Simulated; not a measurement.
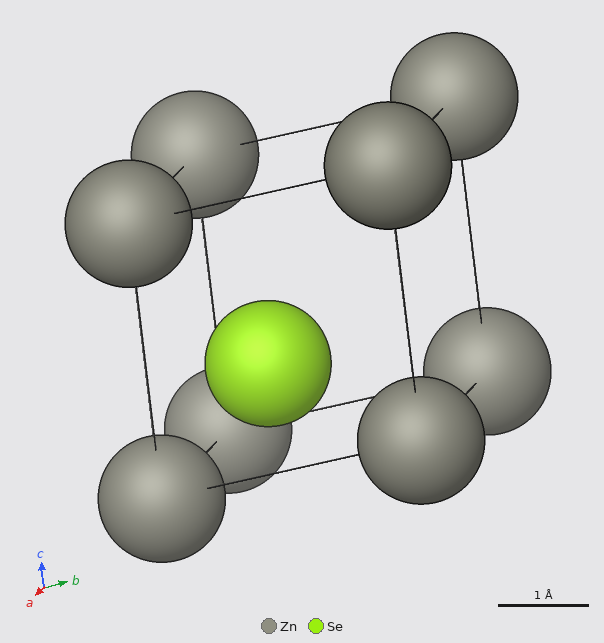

The crystal in a spheres-only representation, seen slightly off an axis. Thin lines show the simulation cell, with boundary atoms drawn in all their periodic places.

Input deck:
```yaml
crystal:
  lattice:
    - [0.0, 2.8659201419, 2.8659201419]
    - [2.8659201419, 0.0, 2.8659201419]
    - [2.8659201419, 2.8659201419, 0.0]
  atoms:
    - { symbol: Zn, position: [0.0, 0.0, 0.0] }
    - { symbol: Se, position: [0.25, 0.25, 0.25] }
basis:
  ecutwfc: 420
kpoints:
  mp_grid: { grid: [8, 8, 8] }
  band_path:
    path:
      - [[0.0, 0.0, 0.0], [-0.5, -0.5, 0.0], [-0.375, -0.375, 0.25]]
      - [[-0.375, 0.0, 0.375], [0.0, 0.0, 0.0], [0.0, 0.0, 0.5], [-0.5, -0.25, 0.25], [-0.5, -0.5, 0.0]]
    npoints: 14
hamiltonian:
  xc: lda
scf:
  occupations: { method: gaussian, width: 0.02 }
  n_extra_bands: 6
output:
  forces: true
  stress: true
  eigenvalues: true
  populations: true
  dos: { projected: true, de: 0.02, nscf_kmesh: { grid: [12, 12, 12] } }
  bader: true
  write_density: true
  write_potential: true
  elf: true
  volumetric_format: npy
```
Run as:
```sh
dft run input.yaml --threads 1 --pin off --max-ram 2560MiB --backend cpu --events-out ev --progress --plain --runs-dir out
```

The calculation used DFT LDA, scalar-relativistic, plane waves, PAW, with 420 eV cutoff, k-grid 8×8×8, Gaussian smearing of 0.02 eV, no spin polarisation.

> How are the electrons shared out in a Bader analysis?

Zn +0.68 e; Se -0.68 e.

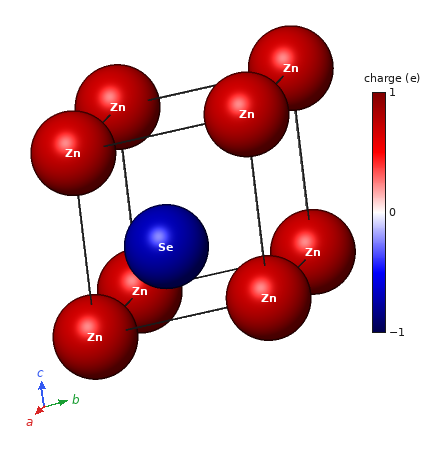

The atoms coloured by those charges.

The model was built from a structure as deposited in the Crystallography Open Database. Earlier steps of the study, as a rule a relaxation of our own, may have changed the cell and positions, so they can lie some per cent off the listed ones. It went into a calculation with the program.

At this level of theory the run's own cell isn't at rest (stretched, at -5 GPa), so its distances can differ from those at equilibrium, the more so the softer the solid.

Cost: the LDA single point behind this (2 atoms in its input) took 29 s (wall time) on one thread of Arm Neoverse V1, with a peak memory of 0.32 GiB. The host was shared, so the time is rough. The program was a development build.
